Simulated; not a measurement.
**MnH$_{2}$O$_{2}$: 6 runs along one coordinate**

System: MnH$_{2}$O$_{2}$ (P3m1, 5 atoms in the cell).
Method: Kohn-Sham DFT of a periodic cell, PBE, built-in PAW, spin-polarised.

The 6 runs differ only in the geometry, by an even scaling of the cell at fixed fractional positions. The structure derives from a Materials Project entry.

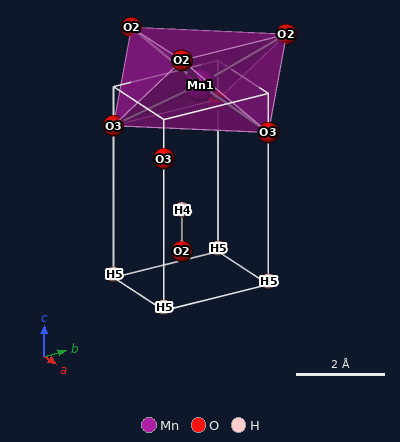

Figure 1. The structure of run 4 (polyhedral view of the cell of the calculation, seen slightly off an axis; polyhedra are completed across the faces of the cell; atoms are numbered from 1 in the order of the input).

**Input of run 4**
```yaml
crystal:
  lattice:
    - [3.6306494612, 0.0, 0.0]
    - [-1.8153247306, 3.1442346657, 0.0]
    - [0.0, 0.0, 4.4971242]
  atoms:
    - { symbol: Mn, position: [0.3333333333, 0.6666666667, 0.977243], spin: 4.0 }
    - { symbol: O, position: [0.6666666667, 0.3333333333, 0.206939] }
    - { symbol: O, position: [0.0, 0.0, 0.795794] }
    - { symbol: H, position: [0.6666666667, 0.3333333333, 0.425462] }
    - { symbol: H, position: [0.0, 0.0, 0.017037] }
hamiltonian:
  xc: pbe
  pseudopotentials: { kind: paw }
magnetization:
  spin_polarized: true
kpoints:
  mp_grid: { grid: [9, 9, 6] }
scf:
  occupations: { method: fermi_dirac, width: 0.05 }
output:
  forces: true
  stress: true
  eigenvalues: true
```

Command:
```bash
dft run input.yaml --threads 2 --pin off --max-ram 5120MiB --backend cpu --events-out ev --progress --plain --runs-dir out
```

Run 5 differs from it as follows:
```diff
-    - [3.6306494612, 0.0, 0.0]
-    - [-1.8153247306, 3.1442346657, 0.0]
-    - [0.0, 0.0, 4.4971242]
+    - [3.6542257676, 0.0, 0.0]
+    - [-1.8271128839, 3.164652346, 0.0]
+    - [0.0, 0.0, 4.5263271235]
```

**Results, with one run withheld**

| run | volume per atom (Å³) | free energy per atom, from the lowest run given (meV) | pressure (GPa) | gap on the mesh (eV) |
| --- | --- | --- | --- | --- |
| 1 | 9.462 | 8.36 | 5.72 | 0.75 |
| 2 | 9.664 | 2.69 | 3.29 | 0.76 |
| 3 | 9.865 | 0.00 | 1.10 | 0.77 |
| 4 | 10.267 | 2.11 | −2.67 | 0.78 |
| 5 | 10.469 | ? | ? | ? |
| 6 | 10.670 | 12.79 | −5.75 | 0.80 |

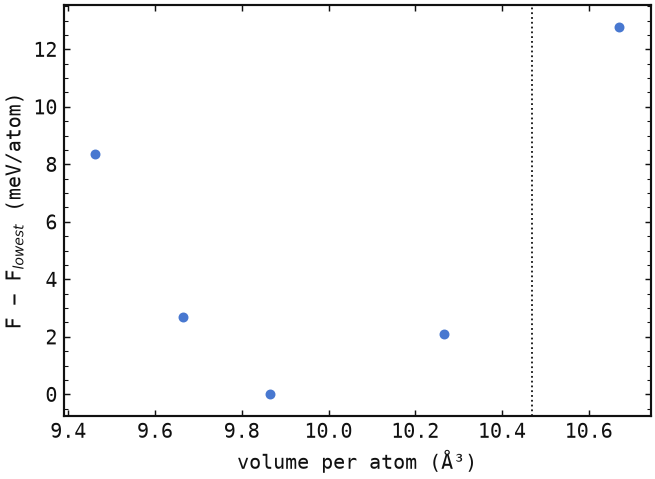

Figure 2. Free energy per atom of the runs given; the dotted line marks run 5.

Fit the runs given and predict run 5.

A cubic polynomial in V^(−2/3) (the Birch–Murnaghan form), fitted to the 5 runs given, misses them by at most 0.01 meV per atom. With x = V^(−2/3) − 0.21587 Å⁻², it reads F = −0.38128 + 13.855 x + 1.4654e+05 x² + 48407 x³ (meV per atom). At run 5 it gives 6.50 meV per atom, and the run itself gives 6.52. The slope of the fit gives a pressure −dF/dV of −4.27 GPa there, and the run prints −4.29 GPa. The fit has its minimum at 9.974 Å³ per atom, where V d²F/dV² gives 97.5 GPa. Cell shape and fractional positions are held, so this is the stiffness under even scaling; the relaxed bulk modulus wasn't computed and can be far lower in a crystal of layers, chains or molecules like this one. The gap on the mesh goes, without turning, from 0.75 eV in run 1 to 0.80 eV in run 6; run 5 has 0.79 eV. These are gaps of this functional on this mesh, which can miss the band edges; they aren't the measured gap.

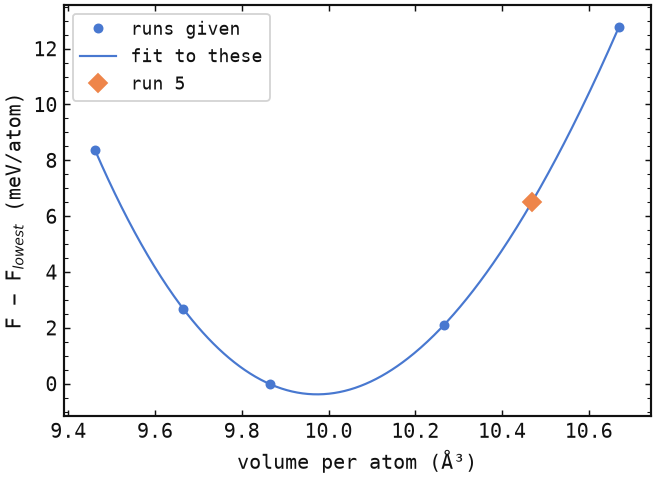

Figure 3. The fit and the withheld run.

**Output, shortened to warnings, some set-up lines, iterations and results (run 5)**
```
Basis set: ecut = 420 eV, 1011 PW (Γ), exchange–correlation on 50×50×64 points (8 copies of the dense FFT grid, shifted against one another)
Symmetry: 6 space group operations
k-points: 62 of 486 (time reversal used)
Initial density: superposition of atomic densities (chi_scale 0.1, normalization cell, long waves kept (reshape's long-wave potential 0.07 eV rms))
[...]
SCF iter   1: F=—  HF=-5068.008959 eV  |F-HF|=—  |Δ(HF+E_count)|=         —  Δρ=1.37e-1 (↑1.37e-1 ↓6.88e-2)  dr2=1.97e1  dr2_m=8.44e-1  M=4.599 μB ∫|m|=4.599 μB  β_m=0.30  …
SCF iter   2: F=—  HF=-5066.152638 eV  |F-HF|=—  |Δ(HF+E_count)|=    1.86e0  Δρ=7.89e-2 (↑7.89e-2 ↓2.35e-2)  dr2=3.99e0  dr2_m=8.85e-1  M=5.000 μB ∫|m|=5.000 μB  β_m=0.40  …
SCF iter   3: F=—  HF=-5065.238326 eV  |F-HF|=—  |Δ(HF+E_count)|=   9.14e-1  Δρ=3.01e-2 (↑3.01e-2 ↓1.63e-2)  dr2=1.07e0  dr2_m=1.23e-1  M=5.000 μB ∫|m|=5.001 μB  β_m=0.50  …
SCF iter   4: F=—  HF=-5064.928202 eV  |F-HF|=—  |Δ(HF+E_count)|=   3.10e-1  Δρ=7.52e-3 (↑7.52e-3 ↓6.95e-3)  dr2=1.42e-1  dr2_m=1.78e-3  M=5.000 μB ∫|m|=5.002 μB  β_m=0.63  …
SCF iter   5: F=—  HF=-5064.928745 eV  |F-HF|=—  |Δ(HF+E_count)|=         —  Δρ=5.11e-3 (↑5.11e-3 ↓3.85e-3)  dr2=2.87e-2  dr2_m=1.34e-3  M=5.000 μB ∫|m|=5.003 μB  β_m=0.63  …
SCF iter   6: F=—  HF=-5064.937114 eV  |F-HF|=—  |Δ(HF+E_count)|=   8.37e-3  Δρ=1.71e-3 (↑1.68e-3 ↓1.71e-3)  dr2=6.78e-3  dr2_m=3.43e-4  M=5.000 μB ∫|m|=5.002 μB  β_m=0.77  …
SCF iter   7: F=—  HF=-5064.941881 eV  |F-HF|=—  |Δ(HF+E_count)|=   4.77e-3  Δρ=1.49e-3 (↑1.49e-3 ↓9.50e-4)  dr2=2.26e-3  dr2_m=1.05e-4  M=5.000 μB ∫|m|=5.003 μB  β_m=0.75  …
SCF iter   8: F=—  HF=-5064.942723 eV  |F-HF|=—  |Δ(HF+E_count)|=   8.42e-4  Δρ=3.98e-4 (↑3.98e-4 ↓2.28e-4)  dr2=1.77e-4  dr2_m=6.76e-6  M=5.000 μB ∫|m|=5.003 μB  β_m=0.86  …
SCF iter   9: F=—  HF=-5064.942889 eV  |F-HF|=—  |Δ(HF+E_count)|=   1.67e-4  Δρ=1.24e-4 (↑1.20e-4 ↓1.24e-4)  dr2=3.09e-5  dr2_m=3.68e-7  M=5.000 μB ∫|m|=5.003 μB  β_m=0.86  …
SCF iter  10: F=—  HF=-5064.942894 eV  |F-HF|=—  |Δ(HF+E_count)|=   4.30e-6  Δρ=6.60e-5 (↑6.60e-5 ↓2.55e-5)  dr2=2.27e-6  dr2_m=2.99e-7  M=5.000 μB ∫|m|=5.003 μB  β_m=0.93  …
SCF iter  11: F=—  HF=-5064.942895 eV  |F-HF|=—  |Δ(HF+E_count)|=   1.49e-6  Δρ=7.63e-6 (↑7.63e-6 ↓6.55e-6)  dr2=1.48e-7  dr2_m=1.30e-9  M=5.000 μB ∫|m|=5.003 μB  β_m=0.97  …
SCF iter  12: F=-5064.942895 eV  HF=-5064.942895 eV  |F-HF|=1.52e-9  |Δ(HF+E_count)|=   2.81e-7  Δρ=2.92e-6 (↑2.81e-6 ↓2.92e-6)  dr2=1.52e-8  dr2_m=2.83e-11  M=5.000 μB …
SCF 1 converged in 12 iterations: F = -5064.942895 eV  dr2 = 1.52e-8
SCF converged after 12 iterations
Magnetization: 5.0000 μB (17.0000 up, 12.0000 down)
Absolute magnetization: 5.0026 μB (∫|ρ↑−ρ↓|, with the PAW one-centre terms)
Spin contamination: 0.0058 ħ² per cell (⟨S²⟩ above its minimum at these occupations)
Per-site moments (μB) at R_I (Å): [(4.126816221265193, 0.8734452941378483), (0.039201158147506875, 0.4080064650785436), (0.04961203074230122, 0.4130850041111105), (0.002329775781436354, 0.4080064650785436), (0.00040192637206390956, 0.4130850041111105)]
Free energy (F): -5064.942895 eV
Harris-Foulkes:  -5064.942895 eV  (|F-HF|=1.52e-9)
Internal energy: -5064.942892 eV  (E = F + TS)
E sigma→0 (E₀):  -5064.942894 eV
Entropy (-TS):   -0.000003 eV (-0.001 meV/atom)
Fermi energy:    5.607241 eV
--- Per-component energies (eV) ---
  E_band       = -436.883018
  E_kinetic    = 673.232294
  E_local      = -3682.796021  (includes V_loc(G=0)·N_el)
  E_nonlocal   = 354.648682
  E_hartree    = 1476.431993
  E_xc         = -274.245755
  E_vxc        = -350.198924  (∫ρ·V_xc dr)
  E_paw        = -1625.929063  (= ΣΔE_a)
  E_vpaw       = -384.637171  (= ΣTr[D̂ρ^β])
  E_aug_tail   = 0.002381  (compensation charges beyond the density's cutoff)
  E_ewald      = -1986.287405
  E_smearing   = -0.000003  (= −TS)
  E_closure    = 0.000000  (closes the sum)
  Σ components = -5064.942895   (vs F -5064.942895, Δ=0.00e0)
--- Forces (eV/Å), atoms counted from 1 ---
  atom   1  Mn     0.00000000    -0.00000000    -0.03752789
  atom   2  O     -0.00000000     0.00000000     0.33533356
  atom   3  O     -0.00000000    -0.00000000     0.82271256
  atom   4  H      0.00000000     0.00000000    -0.69262181
  atom   5  H      0.00000000    -0.00000000    -0.42789785
  max |Σ_I F_I| component: 1.44e-6 eV/Å
--- Stress (GPa, compression-positive) ---
       -4.122413       0.000000       0.000000
        0.000000      -4.122413       0.000000
        0.000000       0.000000      -4.626544
  P = ⅓ Tr σ = -4.2905 GPa (-42.905 kbar)
```

Notes: Semilocal DFT without U tends to delocalise the d electrons of such compounds and to underestimate the gap.

Run times: 6 timed runs behind this (PBE single point; inputs of 5 atoms) took 17 to 23 s of wall time each (median 18 s), on 2 threads of Intel Xeon at 2.5 GHz (Skylake/Cascade Lake). The hosts were shared, and the program was a development build.
